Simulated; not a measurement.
Convergence test: the density cutoff is varied and all else is held.
The run: TiSi (Amm2, 2 atoms in the cell), by DFT PBE, scalar-relativistic, plane waves, PAW; cutoff 420 eV, 12×16×16 k-mesh, Gaussian smearing of 0.1 eV.
ΔE is the free energy less its value at the largest setting, 3780 eV.
Dashed lines or grey bands mark the tolerance: 1 meV/atom, 0.005 eV/Å and 0.1 GPa.
Values: 840 eV, 1260 eV, 1680 eV and 3780 eV.

How do the results converge (to 1 meV/atom, 0.005 eV/Å and 0.1 GPa)?

Answer. The free energy is within 1 meV/atom of the largest setting's value at every setting shown, 840 eV included. The largest deviation is 0.2 meV/atom. The largest force is within 0.005 eV/Å of the largest setting's value at every setting shown, 840 eV included. The largest deviation is 4e-05 eV/Å. The pressure is within 0.1 GPa of the largest setting's value at every setting shown, 840 eV included. The largest deviation is 0.001 GPa.

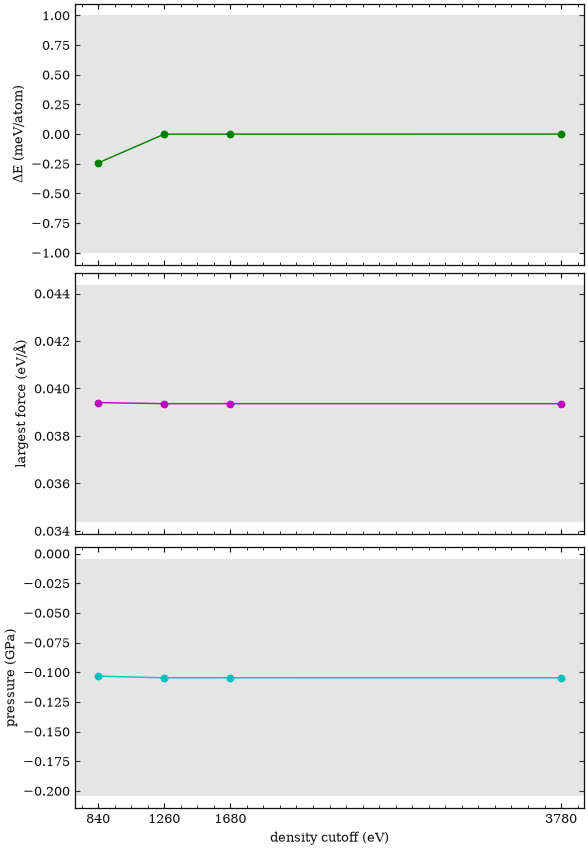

Run times: 4 timed runs behind this (PBE single point; inputs of 2 atoms) needed 19 to 24 s of wall time each, on one thread of Intel Xeon Platinum 8259CL (Skylake/Cascade Lake). The hosts were shared, so the times are rough. The program was a development build.
